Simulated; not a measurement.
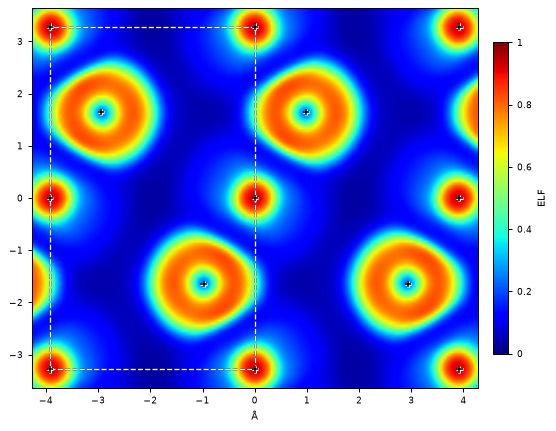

The electron localisation function on a plane through atoms (crosses mark nuclei in the plane).

Computed with DFT PBEsol, scalar-relativistic, plane waves, PAW.

Candidates:
A. Hf$_{3}$N$_{2}$, a = 3.17 Å, b = 3.17 Å, c = 22.96 Å, α = 90.00°, β = 90.00°, γ = 120.00°. Space group R-3m; a cell that goes back to a database of computed crystals (as listed there, or changed since), not necessarily the ambient phase; computed pressure about 5 GPa in this cell.
B. CuO, a = 3.92 Å, b = 3.94 Å, c = 5.26 Å, α = 90.00°, β = 90.00°, γ = 90.00°. Space group Cccm; a structure from a database of computed crystals, not necessarily the ambient phase; changed on purpose from its base cell (biaxial strain in the a-b plane, c and atoms relaxed: -4.0 %); computed pressure about 6 GPa in this cell; computed without spin polarisation.

Which system is this?

Answer. Candidate B: CuO on the (011) plane of the conventional cell, which holds Cu and O. Cu–O (1.91 Å): the ELF peaks at about 0.85 in the valence shell of O, 0.6 Å from its nucleus, and is about 0.20 at the midpoint (no localised pair shows between them).

Timing: of two timed runs behind this (inputs of 5 to 8 atoms), the shorter took 3.9 min of wall time and the longer 11 min, on one thread of Arm Neoverse N1 or Arm Neoverse V1. For example: PBEsol cell relaxation, 11 min. The hosts were shared, so the times are rough. The program was a development build.
